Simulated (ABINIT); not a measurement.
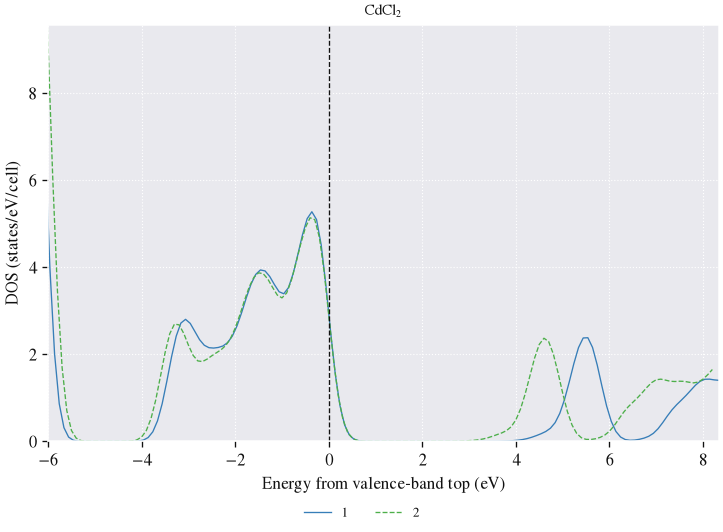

Total densities of states of CdCl2, space group R-3m, 3 atoms in the primitive cell (a = 3.850 Å, c = 17.460 Å (hexagonal axes)), by two methods on the same cell. The DOS curves are built from the levels of the k mesh with Gaussians 0.55 eV wide, which also blur the band edges; ripples of that width can come from the mesh. Each is counted from its own valence-band top.

> Which curve is which? The methods: r2SCAN, LDA.

1 is r2SCAN; 2 is LDA. r2SCAN gives a gap of 4.03 eV and LDA gives a gap of 3.06 eV.

Settings. r2SCAN: JTH PAW PBE v2.0, no spin polarisation, no spin-orbit coupling, 8×8×8 k mesh, 816 eV cutoff, Fermi-Dirac smearing of 0.05 eV (ABINIT 10.8.3 (patched build)). LDA: JTH PAW LDA v2.0, no spin polarisation, no spin-orbit coupling, 8×8×8 k mesh, 680 eV cutoff, Fermi-Dirac smearing of 0.05 eV (ABINIT 10.8.3 (patched build)).

Gaps are the smallest over all k points computed. The cell is at −4 GPa in LDA and −0 GPa in r2SCAN. The cell's inner coordinates are idealised or old. LDA, GGA and most meta-GGA functionals understate gaps. r2SCAN: the PAW data sets were made with another functional.

Wall times with 3 atoms in the input: LDA band structure, 47 s; r2SCAN band structure, 7.3 min. They ran on 4 MPI ranks of AMD EPYC 9R45 (Zen 5). Launch command: `mpirun --bind-to none -np 4 abinit run.abi > log 2>&1`. Each time covers all that its run computed. The hosts were shared with other jobs.
